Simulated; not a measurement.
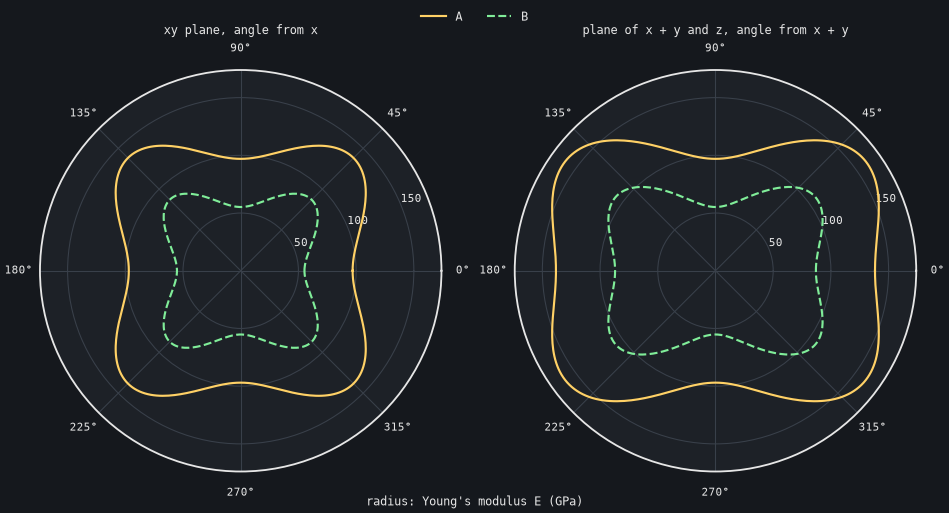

The figure compares two calculations of the directional Young's modulus. The first is for InP, space group F-43m (No. 216).

Structure:
```xyz
2
Lattice="0.0000 2.9305 2.9305 2.9305 0.0000 2.9305 2.9305 2.9305 0.0000" Properties=species:S:1:pos:R:3 pbc="T T T"
In    0.0000    0.0000    0.0000
P     4.3957    4.3957    4.3957
```

Calculation: plane-wave DFT, no spin polarisation; elastic constants in Voigt order on the axes of the given cell. Level: PBE.

```json
{"setting": "k mesh", "value": "6×6×6"}
{"setting": "occupations", "value": "fixed"}
{"setting": "potentials", "value": "built-in PAW"}
{"setting": "wave cutoff", "value": "420 eV"}
{"setting": "density cutoff", "value": "1680 eV"}
{"setting": "program settings", "value": "xc grid level 2, xc grid task forces"}
```

In the second, In is replaced by Ga on all its sites, which gives GaP in the same structure (cell of 20.24 Å³/atom against 25.17).

> Which of A and B is the second calculation, and what did the change do?

A. The bulk modulus rises from 74.9 to 88.4 GPa (+18 %), the shear modulus rises from 31.5 to 52.8 GPa (+68 %), the least Young's modulus over all directions rises from 55.2 to 97.0 GPa (+76 %) and the largest rises from 107.6 to 161.0 GPa (+50 %).

For InP, limits of the calculation: cell stressed by over 3 GPa.

Run times: of two timed runs behind this (PBE elastic-constant; inputs of 2 atoms), the shorter took 19 s of wall time and the longer 42 s, on 2 threads of Intel Xeon at 2.5 GHz (Skylake/Cascade Lake) or Intel Xeon at 2.7 GHz. Launch command: `dft run input.yaml --threads 2 --pin off --max-ram 5632MiB --backend cpu --events-out ev --progress --plain --runs-dir out`. The hosts were shared with other jobs. The program was a development build.
